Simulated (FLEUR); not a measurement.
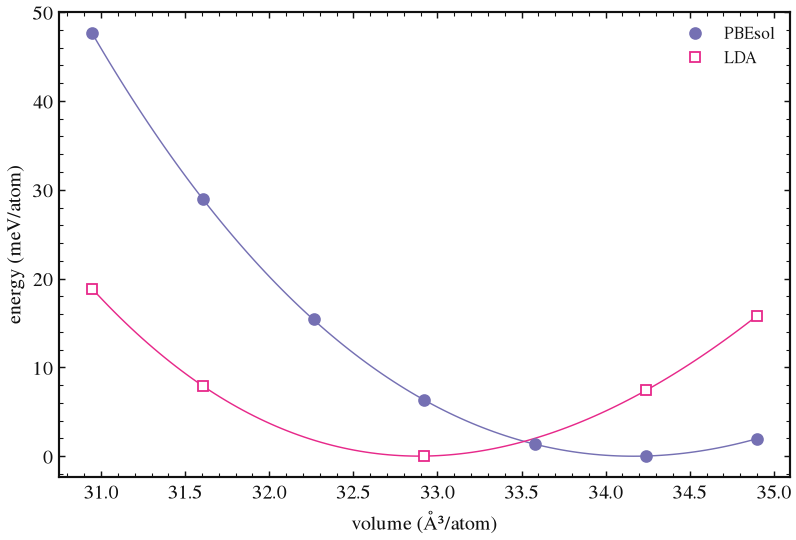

**Figure.** Energy against volume, with one curve for each functional, for CdTe (space group F-43m).

The fitted equilibrium volumes, smallest first, are LDA 32.891, PBEsol 34.166 Å³/atom. The fitted bulk moduli, smallest first, are PBEsol 41.7, LDA 46.5 GPa.

Calculation (FLEUR MaX-R8.1 (later development tree)): all-electron LAPW DFT, no spin polarisation; energies at scaled volumes of the given cell, shape and fractions fixed, counted from the fit's minimum, third-order Birch-Murnaghan fit. All runs: no spin polarisation.

- k mesh: 7×7×7
- occupations: Fermi–Dirac
- smearing width: 0.05 eV
- potentials: all electron
